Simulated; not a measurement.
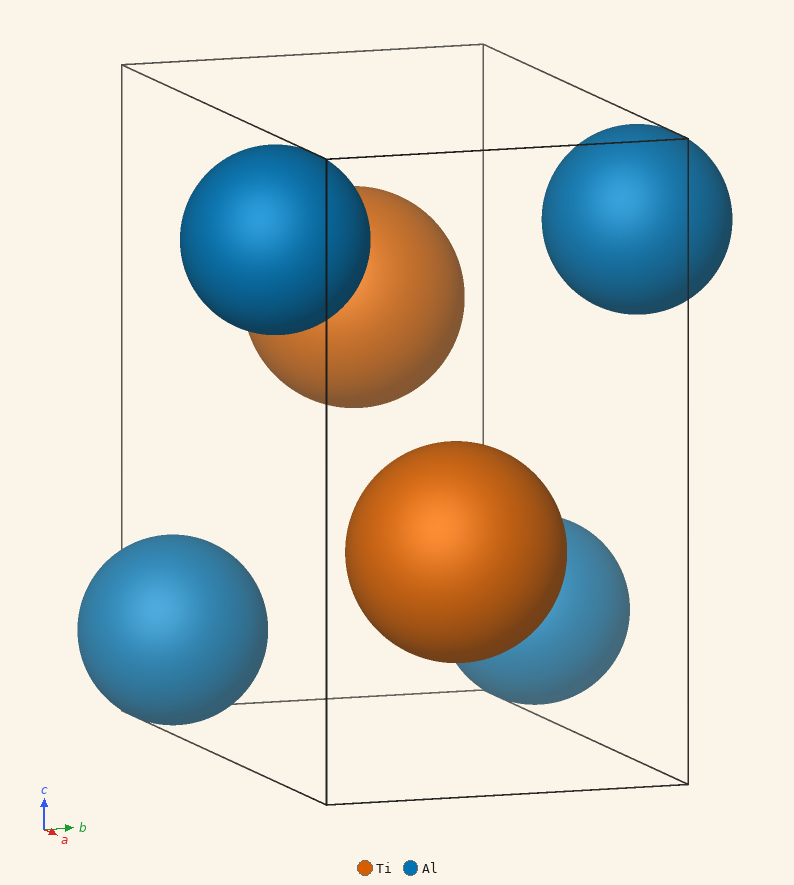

An orthographic spheres-only view of the structure, slightly off an axis. The parallelepiped is the conventional unit cell. Cell: a = 4.63 Å, b = 2.87 Å, c = 4.89 Å, α = 90.00°, β = 90.00°, γ = 90.00°.

The structure comes from a measured structure from the Crystallography Open Database. Earlier steps of the study may have refined or changed the cell and positions. It went into a calculation with the program.

What is this?

The solid is TiAl. The lattice is primitive orthorhombic and the space group Pmma (No. 51). The cell comprises 2 formula units: 2 Ti, 2 Al. Ti is coordinated by eight Al and four Ti in an anticuboctahedral arrangement (about 2.8 Å to Al, 2.8 to 2.9 Å to Ti). About every Al there are eight Ti and four Al in an anticuboctahedral arrangement (about 2.8 Å to Ti, 2.8 to 2.9 Å to Al).

The numbers come from DFT PBE, scalar-relativistic, plane waves, PAW, using a 420 eV plane-wave basis, the zone sampled with 10×16×10 points, Gaussian smearing of 0.1 eV, no spin polarisation.

What is the electronic character?

No gap: in this calculation bands cross the Fermi level.

State the Bader charges by element.

Ti +0.63 e; Al -0.63 e.

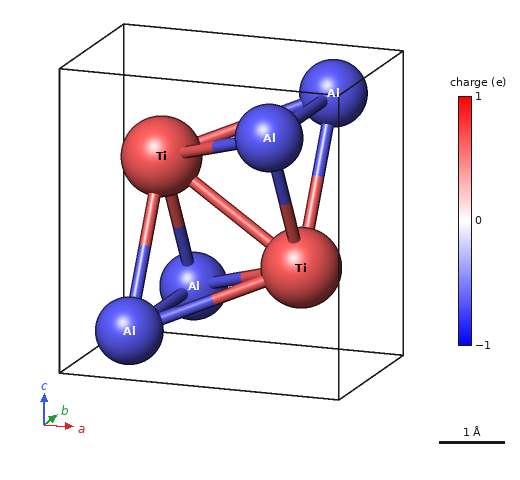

The atoms coloured by those charges. The run's cell of 4 atoms is drawn.

Is the structure in equilibrium?

Yes. All forces vanish to within 0.01 eV/Å. The pressure is 0.0 GPa, close to zero.

Cost: the PBE single point behind this (4 atoms in its input) took 83 s of wall time on one thread of Intel Xeon at 2.7 GHz, with a peak memory of 0.83 GiB. Launch command: `dft run input.yaml --threads 1 --pin off --max-ram 2560MiB --backend cpu --events-out ev --progress --plain --runs-dir out`. The host was shared, and the program was a development build.
